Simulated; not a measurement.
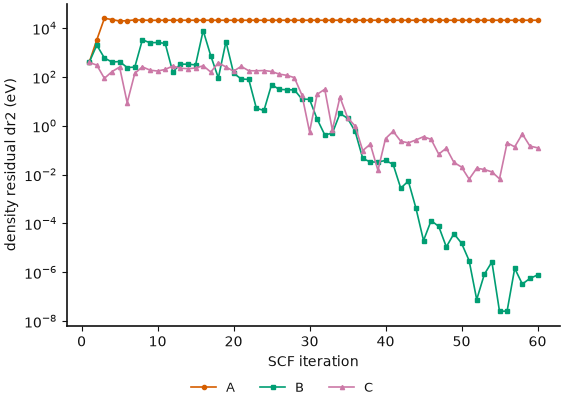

Several SCF runs on one cell, each with SCF settings of its own.
- system: NdCo₂ (Fd-3m, 6 atoms in the cell)
- method: DFT, PBE, PAW, plane waves, scalar-relativistic; cutoff 420 eV, 6×6×6 k-mesh, Fermi–Dirac smearing of 0.1 eV, collinear spins
Iteration limit: 60.

A: linear mixing, beta 0.7, no preconditioner
B: Broyden, beta 0.5, history 16, no preconditioner
C: Broyden, beta 0.5, preconditioner kerker_dos

Which runs converged, and in how many iterations?

Answer. Run A stopped unconverged after 60 (the residual grew by about 2 orders of magnitude and ended in a two-step oscillation of the energy, not drawn). Run B stopped unconverged after 60 (an uneven descent, unfinished, held open by the on-site residual, which isn't drawn). Run C stopped unconverged after 60 (an uneven descent, unfinished).

Run times: 3 timed runs behind this (inputs of 6 atoms; all unconverged or failed) lasted 45 s to 7 min of wall time each, on 2 threads of Arm Neoverse V1. The hosts were shared with other jobs. The program was a development build.
